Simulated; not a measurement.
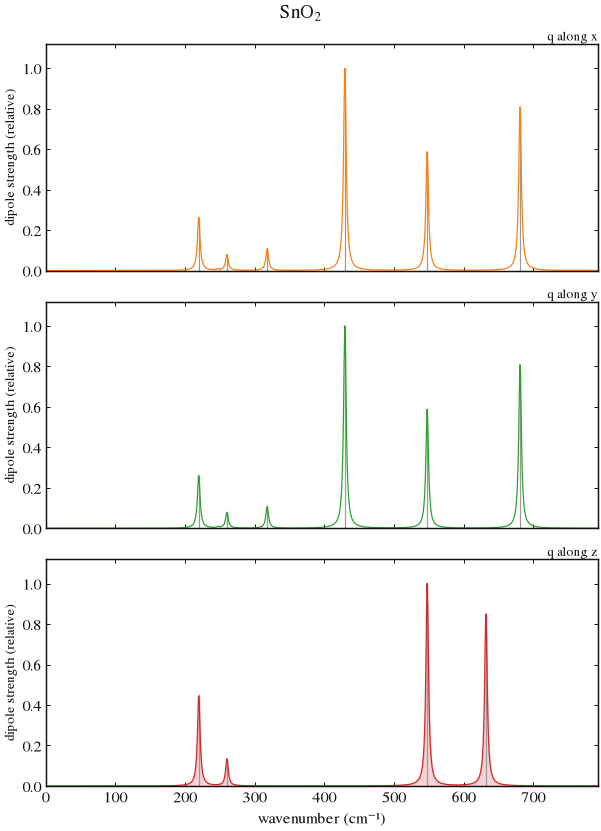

The figure shows the polar optical modes, transverse and longitudinal, for each direction of approach to the zone centre for SnO₂, space group P4_2/mnm (No. 136). Lines are broadened by Lorentzians of 4.5 cm⁻¹ full width; each panel is scaled to its strongest line.

Starting cell:
```cif
data_structure
_symmetry_space_group_name_H-M 'P 1'
_symmetry_Int_Tables_number 1
_cell_length_a 4.8274
_cell_length_b 4.8274
_cell_length_c 3.2382
_cell_angle_alpha 90.000
_cell_angle_beta 90.000
_cell_angle_gamma 90.000
_cell_volume 75.46
loop_
_atom_site_label
_atom_site_type_symbol
_atom_site_fract_x
_atom_site_fract_y
_atom_site_fract_z
_atom_site_occupancy
Sn1 Sn 0.00000 0.00000 0.00000 1
Sn2 Sn 0.50000 0.50000 0.50000 1
O1 O 0.30657 0.30657 0.00000 1
O2 O 0.19343 0.80657 0.50000 1
O3 O 0.69343 0.69343 0.00000 1
O4 O 0.80657 0.19343 0.50000 1
```

Method: optical phonons of an insulator on the approach to the zone centre along x, y and z with the field of polar modes, imaginary frequencies are negative; plane waves with PAW datasets. Level: PBE, no spin polarisation.

- wave cutoff: 420 eV
- k mesh: 6×6×8
- occupations: fixed
- pressure: 0 GPa

### Where do the polar lines stronger than 2 % of the strongest lie for each direction?

Along x the polar lines lie at 219.9, 260.3, 318.1, 429.6, 547.7, 681.0 cm⁻¹; along y the polar lines lie at 219.9, 260.3, 318.1, 429.6, 547.7, 681.0 cm⁻¹; along z the polar lines lie at 219.9, 260.3, 547.7, 632.0 cm⁻¹.

Note: a crossing between the sampled k points may be missed; response not fully shown to be converged on the k mesh.

The computed values:

```json
{"at": "x", "frequency (cm⁻¹)": "110.1", "degeneracy": "1", "dipole strength ((D/Å)²/amu)": "0"}
{"at": "x", "frequency (cm⁻¹)": "141.0", "degeneracy": "1", "dipole strength ((D/Å)²/amu)": "0"}
{"at": "x", "frequency (cm⁻¹)": "219.9", "degeneracy": "1", "dipole strength ((D/Å)²/amu)": "10.1"}
{"at": "x", "frequency (cm⁻¹)": "248.4", "degeneracy": "1", "dipole strength ((D/Å)²/amu)": "0.204"}
{"at": "x", "frequency (cm⁻¹)": "260.3", "degeneracy": "1", "dipole strength ((D/Å)²/amu)": "2.99"}
{"at": "x", "frequency (cm⁻¹)": "318.1", "degeneracy": "1", "dipole strength ((D/Å)²/amu)": "4.13"}
{"at": "x", "frequency (cm⁻¹)": "340.4", "degeneracy": "1", "dipole strength ((D/Å)²/amu)": "0"}
{"at": "x", "frequency (cm⁻¹)": "429.6", "degeneracy": "1", "dipole strength ((D/Å)²/amu)": "38.3"}
{"at": "x", "frequency (cm⁻¹)": "437.1", "degeneracy": "2", "dipole strength ((D/Å)²/amu)": "0"}
{"at": "x", "frequency (cm⁻¹)": "526.2", "degeneracy": "1", "dipole strength ((D/Å)²/amu)": "0"}
{"at": "x", "frequency (cm⁻¹)": "547.7", "degeneracy": "1", "dipole strength ((D/Å)²/amu)": "22.4"}
{"at": "x", "frequency (cm⁻¹)": "583.3", "degeneracy": "1", "dipole strength ((D/Å)²/amu)": "0"}
{"at": "x", "frequency (cm⁻¹)": "681.0", "degeneracy": "1", "dipole strength ((D/Å)²/amu)": "31.1"}
{"at": "x", "frequency (cm⁻¹)": "706.1", "degeneracy": "1", "dipole strength ((D/Å)²/amu)": "0"}
{"at": "y", "frequency (cm⁻¹)": "110.1", "degeneracy": "1", "dipole strength ((D/Å)²/amu)": "0"}
{"at": "y", "frequency (cm⁻¹)": "141.0", "degeneracy": "1", "dipole strength ((D/Å)²/amu)": "0"}
{"at": "y", "frequency (cm⁻¹)": "219.9", "degeneracy": "1", "dipole strength ((D/Å)²/amu)": "10.1"}
{"at": "y", "frequency (cm⁻¹)": "248.4", "degeneracy": "1", "dipole strength ((D/Å)²/amu)": "0.204"}
{"at": "y", "frequency (cm⁻¹)": "260.3", "degeneracy": "1", "dipole strength ((D/Å)²/amu)": "2.99"}
{"at": "y", "frequency (cm⁻¹)": "318.1", "degeneracy": "1", "dipole strength ((D/Å)²/amu)": "4.13"}
{"at": "y", "frequency (cm⁻¹)": "340.4", "degeneracy": "1", "dipole strength ((D/Å)²/amu)": "0"}
{"at": "y", "frequency (cm⁻¹)": "429.6", "degeneracy": "1", "dipole strength ((D/Å)²/amu)": "38.3"}
{"at": "y", "frequency (cm⁻¹)": "437.1", "degeneracy": "2", "dipole strength ((D/Å)²/amu)": "0"}
{"at": "y", "frequency (cm⁻¹)": "526.2", "degeneracy": "1", "dipole strength ((D/Å)²/amu)": "0"}
{"at": "y", "frequency (cm⁻¹)": "547.7", "degeneracy": "1", "dipole strength ((D/Å)²/amu)": "22.4"}
{"at": "y", "frequency (cm⁻¹)": "583.3", "degeneracy": "1", "dipole strength ((D/Å)²/amu)": "0"}
{"at": "y", "frequency (cm⁻¹)": "681.0", "degeneracy": "1", "dipole strength ((D/Å)²/amu)": "31.1"}
{"at": "y", "frequency (cm⁻¹)": "706.1", "degeneracy": "1", "dipole strength ((D/Å)²/amu)": "0"}
{"at": "z", "frequency (cm⁻¹)": "110.1", "degeneracy": "1", "dipole strength ((D/Å)²/amu)": "0"}
{"at": "z", "frequency (cm⁻¹)": "141.0", "degeneracy": "1", "dipole strength ((D/Å)²/amu)": "0"}
{"at": "z", "frequency (cm⁻¹)": "219.9", "degeneracy": "2", "dipole strength ((D/Å)²/amu)": "20.2"}
{"at": "z", "frequency (cm⁻¹)": "260.3", "degeneracy": "2", "dipole strength ((D/Å)²/amu)": "5.98"}
{"at": "z", "frequency (cm⁻¹)": "340.4", "degeneracy": "1", "dipole strength ((D/Å)²/amu)": "0"}
{"at": "z", "frequency (cm⁻¹)": "437.1", "degeneracy": "2", "dipole strength ((D/Å)²/amu)": "0"}
{"at": "z", "frequency (cm⁻¹)": "526.2", "degeneracy": "1", "dipole strength ((D/Å)²/amu)": "0"}
{"at": "z", "frequency (cm⁻¹)": "547.7", "degeneracy": "2", "dipole strength ((D/Å)²/amu)": "44.7"}
{"at": "z", "frequency (cm⁻¹)": "583.3", "degeneracy": "1", "dipole strength ((D/Å)²/amu)": "0"}
{"at": "z", "frequency (cm⁻¹)": "632.0", "degeneracy": "1", "dipole strength ((D/Å)²/amu)": "38.3"}
{"at": "z", "frequency (cm⁻¹)": "706.1", "degeneracy": "1", "dipole strength ((D/Å)²/amu)": "0"}
```

Timing: a run of the PBE phonon calculation behind this took 12 min (wall time) on 2 threads of Arm Neoverse V2, with a peak memory of 1.7 GiB. Command: `dft run input.yaml --threads 2 --pin off --max-ram 6144MiB --backend cpu --events-out ev --progress --plain --runs-dir out`. The host was shared with other jobs. The program was a development build.
